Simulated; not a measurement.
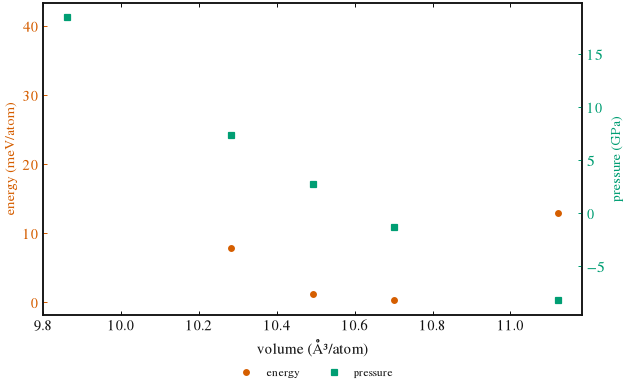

The picture above shows the energy and pressure against volume for Ni, space group Fm-3m (No. 225).

Cell as given: a = 2.457 Å, b = 2.457 Å, c = 2.457 Å, α = 60.00°, β = 60.00°, γ = 60.00°; 1 atom.

How it was computed, with an electronic-structure code: plane-wave DFT, collinear spins; energies at scaled volumes of the given cell, shape and fractions fixed, counted from the fit's minimum, third-order Birch-Murnaghan fit. Level: PBE0, collinear spin.

| setting | value |
| --- | --- |
| k mesh | 8×8×8 |
| occupations | Fermi–Dirac |
| smearing width | 0.05 eV |
| potentials | built-in PAW |
| wave cutoff | 420 eV |
| density cutoff | 1680 eV |

The points at volume 10.07 Å³/atom and 10.91 Å³/atom are left out of the plot. What values does the calculation give there?

| volume (Å³/atom) | energy (meV/atom) | pressure (GPa) |
| --- | --- | --- |
| 10.07 | 20.79 | 12.60 |
| 10.91 | 4.38 | −4.95 |

Limits of the calculation: coarse k mesh; state may lie high.

The PBE0 equation of state behind this took 3 min of wall time on 2 threads of AMD EPYC 7R13 (Zen 3). The host was shared with other jobs. The program was a development build.
